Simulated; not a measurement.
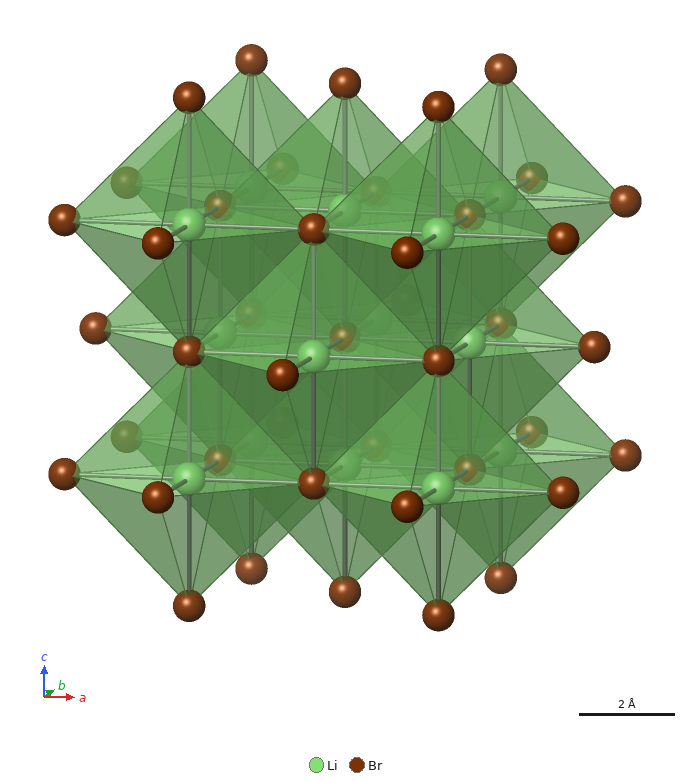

**Figure 1.** The structure as given in the input (polyhedral view of the cell 4 times as large as that of the calculation, set on its symmetry axes, seen slightly off an axis; polyhedra are completed across the faces of the cell).

**Single-point calculation, with input and output: LiBr**

System: LiBr (Fm-3m, 2 atoms in the cell).
Method: DFT, PBEsol, plane waves, PAW.

The structure derives from a Materials Project entry.

**Input file**
```yaml
crystal:
  lattice:
    - [0.0, 2.7226905798, 2.7226905798]
    - [2.7226905798, 0.0, 2.7226905798]
    - [2.7226905798, 2.7226905798, 0.0]
  atoms:
    - { symbol: Xx, position: [0.0, 0.0, 0.0] }
    - { symbol: Br, position: [0.5, 0.5, 0.5] }
kpoints:
  mp_grid: { grid: [9, 9, 9] }
  band_path:
    path:
      - [0.0, 0.0, 0.0]
      - [0.5, 0.0, 0.5]
      - [0.625, 0.25, 0.625]
      - [0.375, 0.375, 0.75]
      - [0.0, 0.0, 0.0]
      - [0.5, 0.5, 0.5]
      - [0.5, 0.25, 0.75]
      - [0.5, 0.0, 0.5]
    npoints: 6
scf:
  occupations: { method: fermi_dirac, width: 0.03 }
  max_iter: 75
hamiltonian:
  xc: pbesol
  pseudopotentials: { kind: paw }
output:
  forces: true
  stress: true
  eigenvalues: true
  populations: true
```

Launched with:
```bash
dft run input.yaml --threads 1 --pin off --max-ram 2048MiB --backend cpu --events-out ev --progress --plain --runs-dir out
```

**The program's output**
```
Error: YAML parse error: error: line 7 column 17: `Xx` is not an element symbol (H … Og, case-exact)
 --> <input>:7:17
  |
5 |     - [2.7226905798, 2.7226905798, 0.0]
6 |   atoms:
7 |     - { symbol: Xx, position: [0.0, 0.0, 0.0] }
  |                 ^ `Xx` is not an element symbol (H … Og, case-exact)
8 |     - { symbol: Br, position: [0.5, 0.5, 0.5] }
9 | kpoints:
  |
```

**What the run reported**

| quantity | value |
| --- | --- |
| outcome | refused by the program |
| space group (tolerance 0.01 Å) | Fm-3m (225) |
| hardware | 1 thread of Arm Neoverse V2, 24 GiB of memory available, shared host |

The input was spoiled on purpose: an unknown element (`crystal.atoms[0].symbol`). The program refused the input: “YAML parse error: error: line 7 column 17: `Xx` is not an element symbol (H … Og, case-exact) --> <input>:7:17 | 5 | - [2.7226905798, 2.7226905798, 0.0] 6 | atoms: 7 | - { symbol: Xx, position: [0.0, 0.0, 0.0] } | ^ `Xx` is not an element symbol (H … Og, case-exact) 8 | - { symbol: Br, position: [0.5, 0.5, 0.5] } 9 | kpoints: |”

Run time: the run behind this (2 atoms in its input) lasted 0.02 s of wall time on one thread of Arm Neoverse V2. The machine was shared, and the program was a development build.
